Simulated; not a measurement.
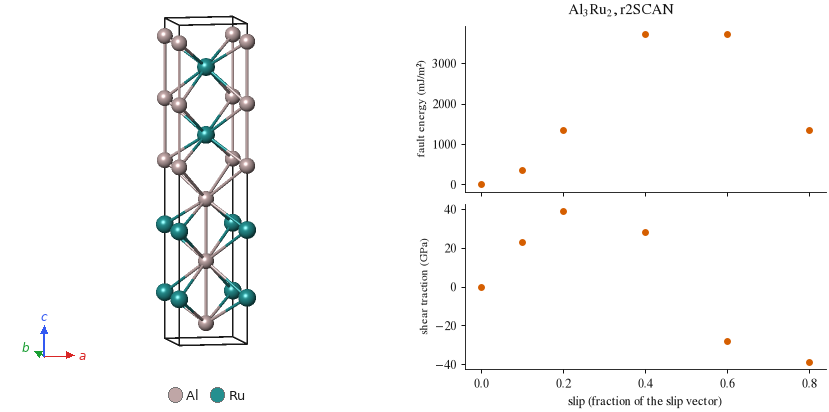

Calculation: rigid slide of a crystal across a plane by tilting cell vector c, one fault a cell, unrelaxed, by plane-wave density functional theory with PAW datasets, free energies less that of the undisturbed cell; scalar-relativistic. Level: r2SCAN, no spin polarisation.

- wave cutoff: 500 eV
- k mesh: 15×15×4
- occupations: Gaussian
- smearing width: 0.15 eV
- k shift: (0, 0, 0) (mesh steps)
- start: relaxed
- height of the cut: 0 (fraction of cell vector c)
- slip vector: (1, 0) (multiples of cell vectors a and b)

Structure:
```xyz
10
Lattice="-3.0773 0.0000 0.0000 0.0000 -3.0773 0.0000 0.0000 0.0000 14.2743" Properties=species:S:1:pos:R:3 pbc="T T T"
Al   -1.5387   -1.5387    3.5686
Al   -3.0773    0.0000   10.7057
Al   -1.5387   -1.5387    0.8015
Al   -3.0773   -3.0773    7.9387
Al    0.0000    0.0000   13.4728
Al   -1.5387   -1.5387    6.3357
Ru   -1.5387   -1.5387   12.2177
Ru   -3.0773   -3.0773    5.0805
Ru   -1.5387   -1.5387    9.1938
Ru   -3.0773   -3.0773    2.0567
```

**Figure.** Fault energy and shear traction against slip for Al₃Ru₂, space group I4/mmm (No. 139). The cell is drawn beside the plot.

The points at slip 0.6 and 0.8 follow from computed ones by symmetry.

The highest fault energy among the points, a lower bound to the barrier to rigid slip along this vector, is 3730 mJ/m² at slip 0.4; no local minimum, hence no metastable fault, shows among the points. The shear traction goes from 0.00 GPa at slip 0.0 to −38.84 GPa at 0.8, not monotonically, with a high of 38.84 GPa at 0.2.

Time and hardware: 4 of the runs behind this (r2SCAN single point; inputs of 10 atoms) needed 37 s to 1.9 min of wall time each, on 2 threads of Arm Neoverse V2. Launch command: `dft run input.yaml --threads 2 --pin off --max-ram 5120MiB --backend cpu --events-out ev --progress --plain --runs-dir out`. The hosts were shared with other jobs. The program was a development build.
